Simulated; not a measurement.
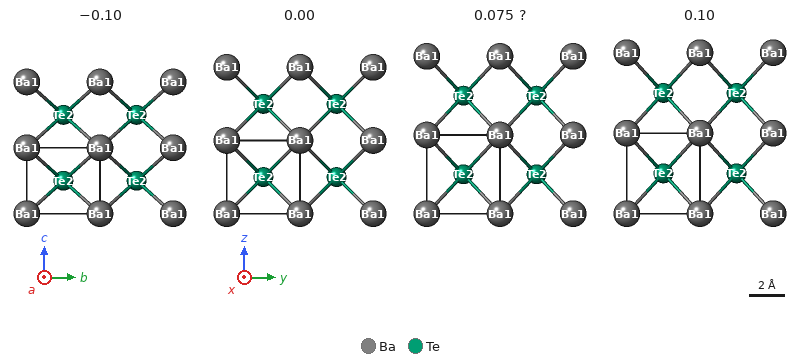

Crystalline BaTe (Pm-3m): the cell is strained along z alone, with the atoms kept at their fractional coordinates. x, y and z are the Cartesian axes of the input. A ball-and-stick model of the cell of the calculation, repeated 2 × 2 × 2 with one cell outlined, seen along the a axis.

Theory: DFT LDA, scalar-relativistic, plane waves, PAW. (plane-wave cutoff 420 eV; k-point mesh 6 × 6 × 6; occupations gaussian; smearing width 0.05 eV; no spin polarisation). Energies (free energies at the smearing named) are counted from the cell as listed in its source, which wasn't relaxed.

```csv
strain,energy change (meV/atom)
−0.1000,20.2
−0.0750,−5.3
−0.0500,−16.7
−0.0250,−14.4
0.0000,0.0
0.0250,25.3
0.0500,60.2
0.0750,?
0.0875,128.8
0.1000,155.5
```

Question: Estimate the missing energy from the other rows, and compare with the calculation.

Answer: A straight line between the two neighbours gives 105.9 meV/atom. A cubic through the four nearest rows (0.0250, 0.0500, 0.0875, 0.1000) gives, with Lagrange weights, (−0.0667)(25.3) + (0.3333)(60.2) + (1.0667)(128.8) + (−0.3333)(155.5) = 103.9 meV/atom. The calculation gives 104.0 meV/atom, so the cubic is 0.1 meV/atom too low and the straight line 1.9 meV/atom too high, as the curve bends upwards here.

The whole profile:

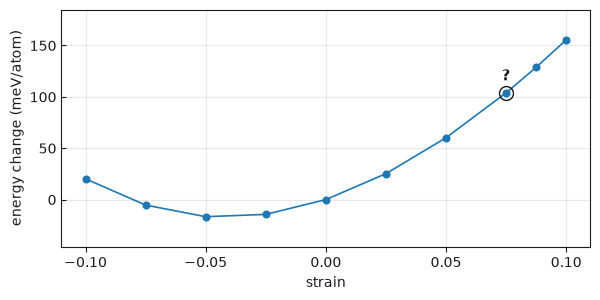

Run times: 10 of the runs behind this (LDA single point; inputs of 2 atoms) took 1.4 to 2.7 s of wall time each (median 2.4 s), on one thread (processor not recorded). The program was a development build.
